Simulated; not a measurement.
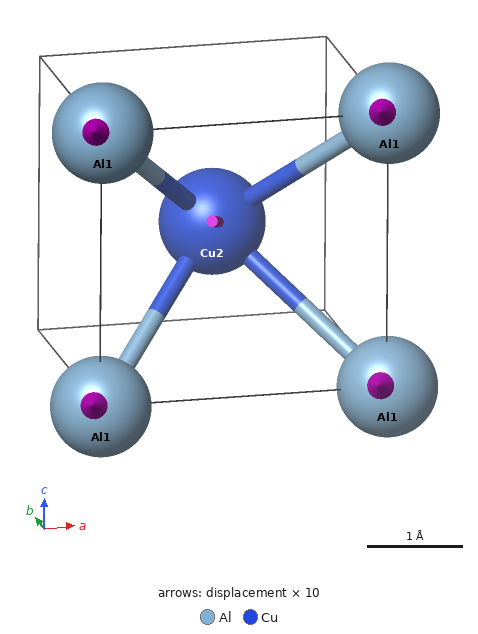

A relaxation of solid AlCu (set up in P1). The starting structure is drawn; purple arrows show the displacements (the part carried along by the change of the cell is left out), magnified 10 times.

A ball-and-stick model of the cell of the calculation, seen slightly off an axis.

Case: all atoms moved at random, sigma 0.15 Å for each component, cell strained at random, sigma 0.03; relaxed back.

Level of theory: DFT PBEsol, scalar-relativistic, plane waves, PAW. Set-up: plane-wave cutoff 420 eV; k-point mesh 12 × 12 × 12; occupations gaussian; smearing width 0.15 eV; no spin polarisation; cell and atoms relaxed; force threshold 0.01 eV/Å; at most 80 steps.

Q: Describe the change and its energy.

A: After 4 accepted moves (5 points after the start) the energy has fallen by 74.7 meV per atom. The largest force component goes from 0.52 to under 0.0001 eV/Å. Pressure: −8.13 GPa at the start and −0.01 GPa at the end. At 1 point the geometry stayed and the basis and grid were re-selected for the new cell (energy shift of 0.5 meV per atom at most each time). The largest moves relative to the cell, 0.10 Å, are those of Al1 and Cu2. Al1 goes along [−1 −3 1]. Largest moves by element: Al 0.10 Å, Cu 0.10 Å. The volume changes by −9.2 %, with a 3.095 → 2.950 Å (−4.7 %), b 3.048 → 2.959 Å (−2.9 %), c 3.015 → 2.958 Å (−1.9 %), α 91.7° → 90.0°, β 89.6° → 90.0°, γ 89.4° → 90.0°. Among the contacts that change: Al1–Cu2 2.860 → 2.559 Å, Al1–Cu2 (another image) 2.784 → 2.560 Å, Al1–Cu2 (another image) 2.752 → 2.559 Å, Al1–Cu2 (another image) 2.647 → 2.560 Å. The space group (tolerance 0.01 Å) goes from P1 (No. 1) to Pm-3m (No. 221). Cost: 110 s on 2 threads of Intel(R) Xeon(R) Platinum 8375C CPU @ 2.90GHz (Ice Lake) (shared host), peak memory 0.8 GiB.
